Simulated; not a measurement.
# Geometry relaxation of NbN (part 1 of 2)

System: NbN (P6₃/mmc, 8 atoms in the cell).
Method: DFT, PBE, plane waves, PAW, no spin polarisation.

The structure derives from a Materials Project entry. Figures and captions count atoms from 1; the log counts them from 0 in places.

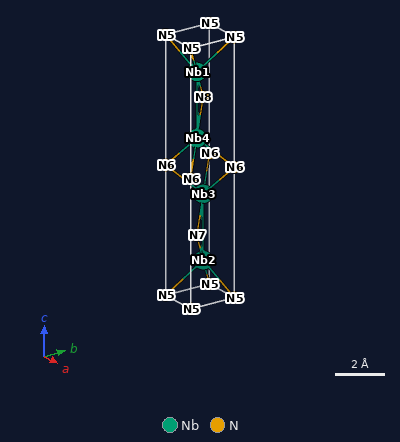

*The starting structure (ball-and-stick view of the cell of the calculation, seen slightly off an axis; atoms are numbered from 1 in the order of the input).*

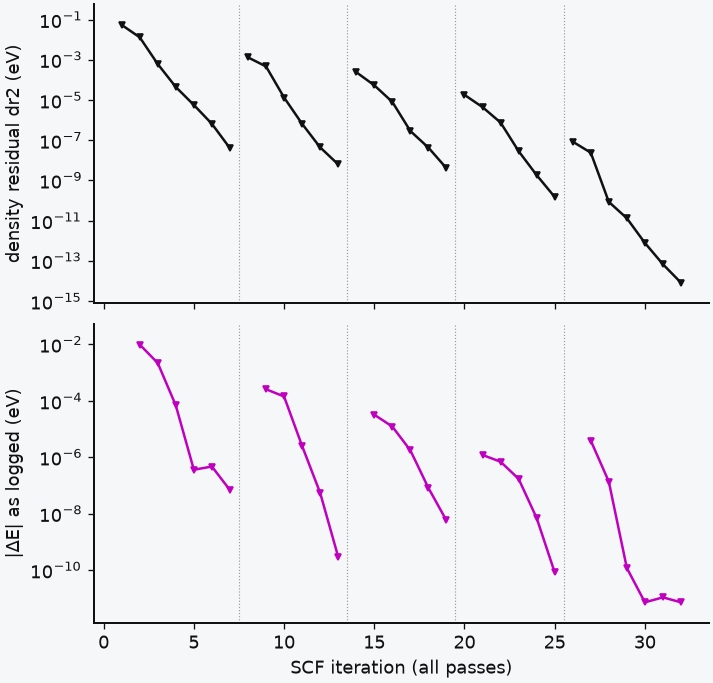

*Convergence of the self-consistent field: density residual dr2 and size of the energy change against the SCF iteration. The dotted lines part the SCF passes of the relaxation: geometry steps, rejected trials and re-solves on a re-selected basis.*

The 5 passes take 6 to 7 iterations each, 32 in all.

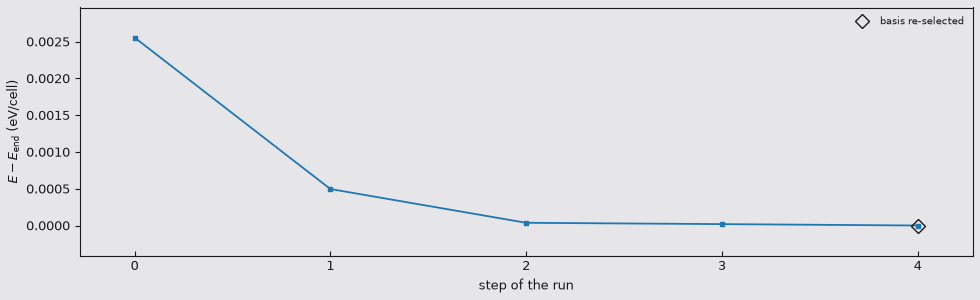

*Progress of the relaxation, step by step (the first geometry is step 0 here and step 1 in the log).*

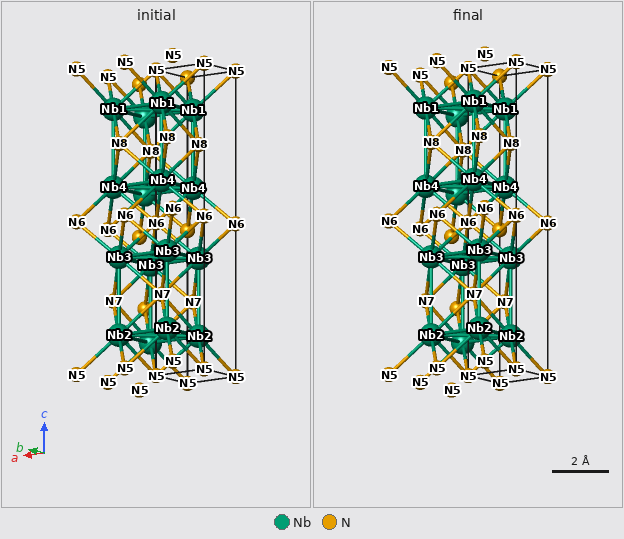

*Before (left) and after (right) the relaxation, at one scale (ball-and-stick view of the cell of the calculation, repeated 2 × 2 × 1, seen at an oblique angle).*

After 3 geometry steps the energy has fallen by 2.5 meV per cell of the calculation. Largest force component: 0.031 eV/Å at the start, 0.00025 eV/Å at the end. The pressure goes from 34.55 to 34.24 GPa. The atoms keep their places relative to the cell (all moves are under 0.005 Å). The drawn cell changes at constant volume: a = b 2.882 → 2.874 Å (−0.3 %), c 11.048 → 11.105 Å (+0.5 %). Among the contacts that change: Nb1–Nb4 2.813 → 2.825 Å, Nb1–Nb1 2.882 → 2.874 Å. The space group stays P6_3/mmc (No. 194). A last SCF at the same geometry on a re-selected plane-wave basis shifts the energy by next to nothing (0.0 meV per cell of the calculation). (Atoms are counted from 1 in the order of the input.)

These pictures come from the run below.

Input:
```yaml
crystal:
  lattice:
    - [2.8817018382, 0.0, 0.0]
    - [-1.4408509191, 2.495626998, 0.0]
    - [0.0, 0.0, 11.047770442]
  atoms:
    - { symbol: Nb, position: [0.6666666667, 0.3333333333, 0.8772944648] }
    - { symbol: Nb, position: [0.3333333333, 0.6666666667, 0.1227055352] }
    - { symbol: Nb, position: [0.3333333333, 0.6666666667, 0.3772944648] }
    - { symbol: Nb, position: [0.6666666667, 0.3333333333, 0.6227055352] }
    - { symbol: "N", position: [0.0, 0.0, 0.0] }
    - { symbol: "N", position: [0.0, 0.0, 0.5] }
    - { symbol: "N", position: [0.6666666667, 0.3333333333, 0.25] }
    - { symbol: "N", position: [0.3333333333, 0.6666666667, 0.75] }
basis:
  ecutwfc: 420
kpoints:
  mp_grid: { grid: [6, 6, 2] }
hamiltonian:
  xc: pbe
scf:
  occupations: { method: fermi_dirac, width: 0.15 }
output:
  forces: true
  stress: true
  eigenvalues: true
relax:
  adjacent_minimum: "off"
  f_tol: 0.01
  max_steps: 30
  cell: { stress_tol: 0.1, fix: [volume] }
```

Command:
```bash
dft run input.yaml --threads 1 --pin off --max-ram 2560MiB --backend cpu --events-out ev --progress --plain --runs-dir out
```

Log:
```
band count auto-derived: 45 (N_el = 72.0; filled up to band 36; 44 by the electrons, moments and atoms)
Engine: dft, aarch64-unknown-linux-gnu
Pseudopotentials: kind: paw
Pseudopotential: Nb, paw, valence charge 13, recommended cutoff 420 eV (normal), Nb.paw
Pseudopotential: N, paw, valence charge 5, recommended cutoff 420 eV (normal), N.paw
Functional definition: PBE
  parameter kappa = 0.804
  parameter beta = 0.06672455060314922
  exchange = pbe_x(kappa = kappa, mu = beta*pi^2/3)
  correlation = pbe_c(beta = beta)
Crystal: 8 atoms, lattice volume = 79.452 Å³
Basis set: ecut = 420 eV, 1561 PW (Γ), exchange–correlation on 40×40×150 points (8 copies of the dense FFT grid, shifted against one another)
Bands: 45, of which v1, the nominal top of the filled ones, is band 36 counted from 1 (35 counted from 0)
Symmetry: 24 space group operations
Space group: P63/mmc (ITA 194), of the structure as read, at distance tolerance 4.3e-5 Å
k-points: 14 of 72
Non-local potential: Nb, projectors of the file, l = 0: 3, l = 1: 2, l = 2: 2, l = 3: 1
Non-local potential: N, projectors of the file, l = 0: 2, l = 1: 2, l = 2: 1
PAW form: soft (Blöchl's): semilocal exchange-correlation on the pseudo side does not see the compensation charge
PAW one-centre angular grid: Nb, 590 points (default); XC on 64 Gauss nodes
PAW one-centre angular grid: N, 110 points (default); XC on 64 Gauss nodes
Initial density: superposition of atomic densities (neutral atoms: chi_scale 0, normalization atom), corrected by the library's trained network
Initial wavefunctions: pseudopotential atomic-orbital guess
Functional: x = pbe(κ = 0.804, μ = 0.2195149727645171), c = pbe(β = 0.06672455060314922)
SCF iter   1: F=—  HF=-19752.138691 eV  |F-HF|=—  |Δ(HF+E_count)|=         —  Δρ=8.93e-3  dr2=5.37e-2  ethr=1.77e-3  ⟨swp⟩=5.4  Hψ=2409  notcnv=0
preconditioner: auto → Kerker (q_TF=auto, 2.684 Å⁻¹)  [metal: Δε(μ)=0.069 eV  Ē_g=18.656 eV  σ=0.150 eV  W_gap=0.11  n_scr=26 (ndim 8)  ℏωp=33.3 eV  f_vac=0.000  D(μ)=3.64/eV (n_scr^D=40)]
SCF iter   2: F=—  HF=-19752.128802 eV  |F-HF|=—  |Δ(HF+E_count)|=   9.89e-3  Δρ=4.49e-3  dr2=1.30e-2  ethr=7.46e-5  ⟨swp⟩=1.2  Hψ=745  notcnv=0
SCF iter   3: F=—  HF=-19752.126618 eV  |F-HF|=—  |Δ(HF+E_count)|=   2.18e-3  Δρ=9.54e-4  dr2=6.07e-4  ethr=1.80e-5  ⟨swp⟩=2.3  Hψ=900  notcnv=0
SCF iter   4: F=—  HF=-19752.126550 eV  |F-HF|=—  |Δ(HF+E_count)|=   6.86e-5  Δρ=2.03e-4  dr2=4.39e-5  ethr=8.43e-7  ⟨swp⟩=2.4  Hψ=967  notcnv=0
SCF iter   5: F=—  HF=-19752.126550 eV  |F-HF|=—  |Δ(HF+E_count)|=   3.62e-7  Δρ=6.59e-5  dr2=5.61e-6  ethr=6.10e-8  ⟨swp⟩=2.0  Hψ=811  notcnv=0
SCF iter   6: F=—  HF=-19752.126550 eV  |F-HF|=—  |Δ(HF+E_count)|=   4.72e-7  Δρ=1.67e-5  dr2=6.47e-7  ethr=7.79e-9  ⟨swp⟩=2.1  Hψ=887  notcnv=0
SCF iter   7: F=-19752.126550 eV  HF=-19752.126550 eV  |F-HF|=2.85e-8  |Δ(HF+E_count)|=   6.90e-8  Δρ=4.59e-6  dr2=3.98e-8  ethr=1.39e-10  ⟨swp⟩=5.1  Hψ=2245  notcnv=0
SCF 1 converged in 7 iterations: F = -19752.126550 eV  dr2 = 3.98e-8
  greatest PAW one-centre occupation: 0.998 electrons in one spin orbital (limit 2), on the Nb atom at site 3 (counted from 0), in its partial waves of l = 0
relax step   1: F+E_penalty+E_count = -19752.12654970 eV  Δ(F+E_penalty+E_count) = +0.000e0 eV  max|allowed force component| = 3.090e-2 eV/Å  Δτ_max = 0.0000 Å  P = +34.551 GPa  Ω = 79.452 Å³  fix = [volume]  reactions: volume +34.551 GPa  (7 SCF iters, dr2 threshold 1.00e-7 eV, accepted)
Basis set: ecut = 420 eV, 1573 PW (Γ), exchange–correlation on 40×40×150 points (8 copies of the dense FFT grid, shifted against one another)
Initial density: handed on by an earlier stage of this run
Initial wavefunctions: those handed on with the density
iter 1 solved again at ethr=1.80e-6 eV; its pass at ethr=3.10e-3 eV (dr2=1.29e-3 eV) is discarded
SCF iter   1: F=—  HF=-19752.129012 eV  |F-HF|=—  |Δ(HF+E_count)|=         —  Δρ=1.23e-3  dr2=1.31e-3  ethr=1.80e-6  ⟨swp⟩=2.4  Hψ=3368  notcnv=0
preconditioner: auto → Kerker (q_TF=auto, 2.684 Å⁻¹)  [metal: Δε(μ)=0.120 eV  Ē_g=18.655 eV  σ=0.150 eV  W_gap=0.20  n_scr=26 (ndim 8)  ℏωp=33.3 eV  f_vac=0.000  D(μ)=3.45/eV (n_scr^D=38)]
SCF iter   2: F=—  HF=-19752.128754 eV  |F-HF|=—  |Δ(HF+E_count)|=   2.58e-4  Δρ=7.01e-4  dr2=4.63e-4  ethr=1.80e-6  ⟨swp⟩=1.1  Hψ=632  notcnv=0
SCF iter   3: F=—  HF=-19752.128611 eV  |F-HF|=—  |Δ(HF+E_count)|=   1.43e-4  Δρ=1.30e-4  dr2=1.32e-5  ethr=6.42e-7  ⟨swp⟩=2.7  Hψ=1032  notcnv=0
iter 4 did not close the SCF: its close was put off for the readings that it lacked (scf_convergence_deferred on its scf_iter line)
SCF iter   4: F=-19752.128608 eV  HF=-19752.128609 eV  |F-HF|=1.03e-7  |Δ(HF+E_count)|=   2.53e-6  Δρ=3.38e-5  dr2=6.50e-7  ethr=1.84e-8  ⟨swp⟩=2.4  Hψ=979  notcnv=0
iter 5 did not close the SCF: its close was put off for the readings that it lacked (scf_convergence_deferred on its scf_iter line)
SCF iter   5: F=-19752.128609 eV  HF=-19752.128609 eV  |F-HF|=2.34e-8  |Δ(HF+E_count)|=   5.50e-8  Δρ=5.72e-6  dr2=4.38e-8  ethr=9.03e-10  ⟨swp⟩=2.3  Hψ=1010  notcnv=0
SCF iter   6: F=-19752.128609 eV  HF=-19752.128609 eV  |F-HF|=5.28e-9  |Δ(HF+E_count)|=  2.98e-10  Δρ=1.32e-6  dr2=6.24e-9  ethr=6.08e-11  ⟨swp⟩=1.9  Hψ=1682  notcnv=0
SCF 2 converged in 6 iterations: F = -19752.128609 eV  dr2 = 6.24e-9
relax step   2: F+E_penalty+E_count = -19752.12860855 eV  Δ(F+E_penalty+E_count) = -2.059e-3 eV  max|allowed force component| = 9.400e-2 eV/Å  Δτ_max = 0.0004 Å  P = +34.167 GPa  Ω = 79.452 Å³  energy of the carried Pulay correction = -3.741e-17 eV  fix = [volume]  reactions: volume +34.167 GPa  (6 SCF iters, dr2 threshold 8.00e-7 eV, accepted)
iter 1 solved again at ethr=3.75e-7 eV; its pass at ethr=3.10e-3 eV (dr2=2.70e-4 eV) is discarded
SCF iter   1: F=—  HF=-19752.129115 eV  |F-HF|=—  |Δ(HF+E_count)|=         —  Δρ=4.64e-4  dr2=2.41e-4  ethr=3.75e-7  ⟨swp⟩=2.7  Hψ=2807  notcnv=0
preconditioner: auto → Kerker (q_TF=auto, 2.684 Å⁻¹)  [metal: Δε(μ)=0.097 eV  Ē_g=18.657 eV  σ=0.150 eV  W_gap=0.16  n_scr=26 (ndim 8)  ℏωp=33.3 eV  f_vac=0.000  D(μ)=3.49/eV (n_scr^D=38)]
SCF iter   2: F=—  HF=-19752.129082 eV  |F-HF|=—  |Δ(HF+E_count)|=   3.24e-5  Δρ=1.99e-4  dr2=5.35e-5  ethr=3.35e-7  ⟨swp⟩=2.0  Hψ=704  notcnv=0
SCF iter   3: F=—  HF=-19752.129070 eV  |F-HF|=—  |Δ(HF+E_count)|=   1.23e-5  Δρ=6.21e-5  dr2=7.99e-6  ethr=7.44e-8  ⟨swp⟩=2.0  Hψ=728  notcnv=0
iter 4 did not close the SCF: its close was put off for the readings that it lacked (scf_convergence_deferred on its scf_iter line)
SCF iter   4: F=-19752.129068 eV  HF=-19752.129068 eV  |F-HF|=1.62e-7  |Δ(HF+E_count)|=   1.77e-6  Δρ=2.06e-5  dr2=2.85e-7  ethr=1.11e-8  ⟨swp⟩=2.1  Hψ=866  notcnv=0
iter 5 did not close the SCF: its close was put off for the readings that it lacked (scf_convergence_deferred on its scf_iter line)
SCF iter   5: F=-19752.129068 eV  HF=-19752.129068 eV  |F-HF|=3.59e-8  |Δ(HF+E_count)|=   8.23e-8  Δρ=4.54e-6  dr2=4.26e-8  ethr=3.96e-10  ⟨swp⟩=2.0  Hψ=912  notcnv=0
SCF iter   6: F=-19752.129068 eV  HF=-19752.129068 eV  |F-HF|=3.39e-9  |Δ(HF+E_count)|=   5.79e-9  Δρ=1.69e-6  dr2=4.04e-9  ethr=5.91e-11  ⟨swp⟩=2.2  Hψ=1619  notcnv=0
SCF 3 converged in 6 iterations: F = -19752.129068 eV  dr2 = 4.04e-9
relax step   3: F+E_penalty+E_count = -19752.12906826 eV  Δ(F+E_penalty+E_count) = -4.597e-4 eV  max|allowed force component| = 1.711e-2 eV/Å  Δτ_max = 0.0012 Å  P = +34.248 GPa  Ω = 79.452 Å³  fix = [volume]  reactions: volume +34.248 GPa  (6 SCF iters, dr2 threshold 5.52e-7 eV, accepted)
iter 1 solved again at ethr=3.18e-8 eV; its pass at ethr=3.10e-3 eV (dr2=2.29e-5 eV) is discarded
SCF iter   1: F=—  HF=-19752.129088 eV  |F-HF|=—  |Δ(HF+E_count)|=         —  Δρ=1.19e-4  dr2=1.79e-5  ethr=3.18e-8  ⟨swp⟩=2.3  Hψ=2788  notcnv=0
preconditioner: auto → Kerker (q_TF=auto, 2.684 Å⁻¹)  [metal: Δε(μ)=0.093 eV  Ē_g=18.657 eV  σ=0.150 eV  W_gap=0.15  n_scr=26 (ndim 8)  ℏωp=33.3 eV  f_vac=0.000  D(μ)=3.48/eV (n_scr^D=38)]
SCF iter   2: F=—  HF=-19752.129086 eV  |F-HF|=—  |Δ(HF+E_count)|=   1.21e-6  Δρ=4.99e-5  dr2=4.40e-6  ethr=2.49e-8  ⟨swp⟩=2.0  Hψ=726  notcnv=0
SCF iter   3: F=—  HF=-19752.129086 eV  |F-HF|=—  |Δ(HF+E_count)|=   6.98e-7  Δρ=1.48e-5  dr2=7.52e-7  ethr=6.11e-9  ⟨swp⟩=2.1  Hψ=730  notcnv=0
SCF iter   4: F=—  HF=-19752.129086 eV  |F-HF|=—  |Δ(HF+E_count)|=   1.73e-7  Δρ=6.88e-6  dr2=2.85e-8  ethr=1.04e-9  ⟨swp⟩=2.0  Hψ=840  notcnv=0
iter 5 did not close the SCF: its close was put off for the readings that it lacked (scf_convergence_deferred on its scf_iter line)
SCF iter   5: F=-19752.129086 eV  HF=-19752.129086 eV  |F-HF|=1.23e-9  |Δ(HF+E_count)|=   7.10e-9  Δρ=1.39e-6  dr2=1.83e-9  ethr=3.96e-11  ⟨swp⟩=2.0  Hψ=920  notcnv=0
SCF iter   6: F=-19752.129086 eV  HF=-19752.129086 eV  |F-HF|=1.06e-10  |Δ(HF+E_count)|=  8.37e-11  Δρ=3.81e-7  dr2=1.50e-10  ethr=2.54e-12  ⟨swp⟩=1.9  Hψ=1780  notcnv=0
SCF 4 converged in 6 iterations: F = -19752.129086 eV  dr2 = 1.50e-10
  greatest PAW one-centre occupation: 0.998 electrons in one spin orbital (limit 2), on the Nb atom at site 1 (counted from 0), in its partial waves of l = 0
```

Run time: the PBE fixed-volume relaxation behind this (8 atoms in its input) took 26 s (wall time) on one thread of Arm Neoverse N1, with a peak memory of 0.35 GiB. The host was shared, and the program was a development build.
